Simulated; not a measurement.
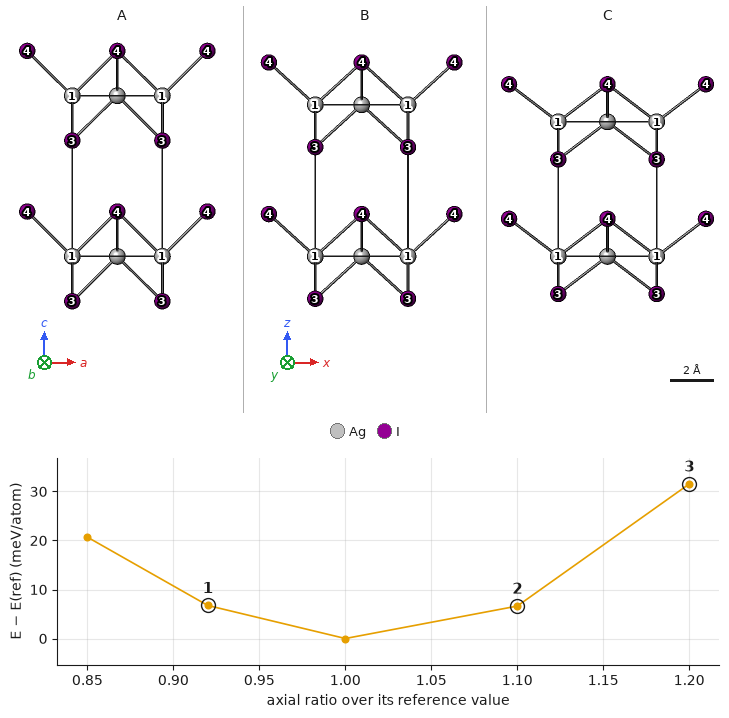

Energy scan for crystalline AgI (P4/nmm), in which the ratio of the cell's length along z to its lengths across, counted as 1 for the reference, is changed at fixed volume (a c/a path), with the atoms kept at their fractional coordinates. x, y and z are the Cartesian axes of the input. The frames are shuffled; the numbered points of the plot belong to them. The picture is a ball-and-stick view of the cell of the calculation, seen along the b axis.

Method: DFT LDA, scalar-relativistic, plane waves, PAW. Settings: plane-wave cutoff 420 eV; k-point mesh 8 × 8 × 6; occupations gaussian; smearing width 0.05 eV; no spin polarisation. Energies (free energies at the smearing named) are counted from the cell as listed in its source, which wasn't relaxed.

> Which frame belongs to which numbered point?

Point 1 is frame C (the relative ratio 0.92, 6.7 meV/atom); 2 is frame B (the relative ratio 1.10, 6.6 meV/atom); 3 is frame A (the relative ratio 1.20, 31.5 meV/atom). The lowest computed point lies at the relative ratio 1.00 (0.0 meV/atom). At the ends of the scan the energy is 20.7 meV/atom (0.85) and 31.5 meV/atom (1.20). The unrelaxed reference is under a pressure of −3.7 GPa. The distortion keeps the space group P4/nmm. At the relative ratio 1.20 the cell of the drawing goes a 4.471 → 4.208 Å, b 4.471 → 4.208 Å, c 6.645 → 7.504 Å.

Run times: 5 of the runs behind this (LDA single point; inputs of 4 atoms) took 10 to 11 s of wall time each (median 11 s), on one thread (processor not recorded). The program was a development build.
